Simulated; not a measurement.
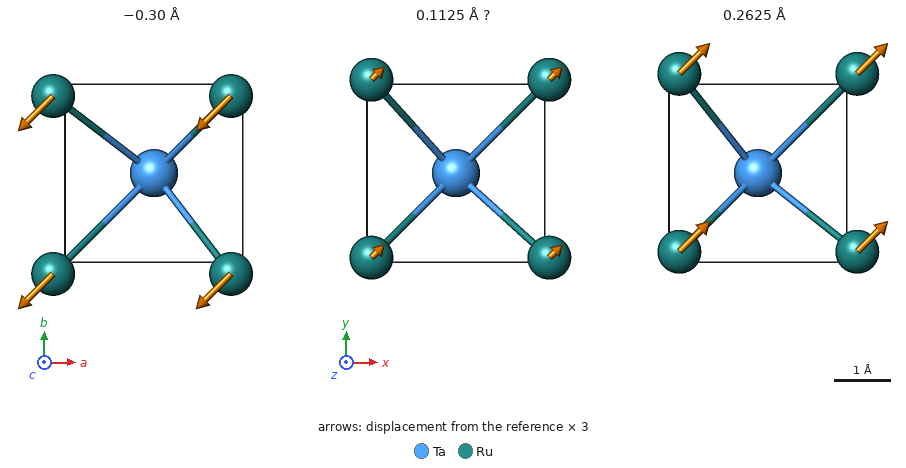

Crystalline TaRu (Pm-3m): the whole Ru sublattice is shifted rigidly, along Cartesian [1 1 0], all else fixed. The picture is a ball-and-stick view of the cell of the calculation, seen along the c axis. Orange arrows: displacements from the reference.

Computed with DFT r2SCAN, scalar-relativistic, plane waves, PAW. Settings: plane-wave cutoff 500 eV; k-point mesh 16 × 16 × 16; occupations gaussian; smearing width 0.15 eV; no spin polarisation. Energies (free energies at the smearing named) are counted from the cell as listed in its source, which wasn't relaxed.

| displacement (Å) | E − E(ref) (meV/cell) |
| --- | --- |
| −0.3000 | 217.5 |
| −0.1500 | 45.7 |
| 0.0000 | 0.0 |
| 0.0375 | 2.7 |
| 0.0750 | 10.9 |
| 0.1125 | ? |
| 0.1875 | 74.0 |
| 0.2250 | 111.2 |
| 0.2625 | 158.6 |

Fill in the missing row.

A straight line between the two neighbours gives 31.9 meV/cell. A cubic through the four nearest rows (0.0375, 0.0750, 0.1875, 0.2250) gives, with Lagrange weights, (−0.3000)(2.7) + (1.0000)(10.9) + (0.5000)(74.0) + (−0.2000)(111.2) = 24.9 meV/cell. The calculation gives 25.0 meV/cell, so the cubic is 0.1 meV/cell too low and the straight line 6.9 meV/cell too high, as the curve bends upwards here.

The whole profile:

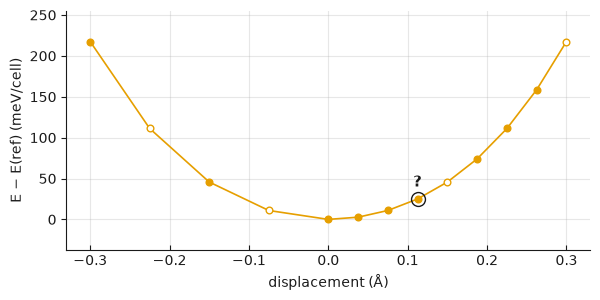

Cost: 9 of the runs behind this (r2SCAN single point; inputs of 2 atoms) took 6.6 to 56 s of wall time each (median 40 s), on one thread of Intel Xeon Platinum 8488C (Sapphire Rapids). Launch command: `dft run input.yaml --threads 1 --pin off --max-ram 2560MiB --backend cpu --events-out ev --progress --plain --runs-dir out`. The hosts were shared, so the times are rough. The program was a development build.
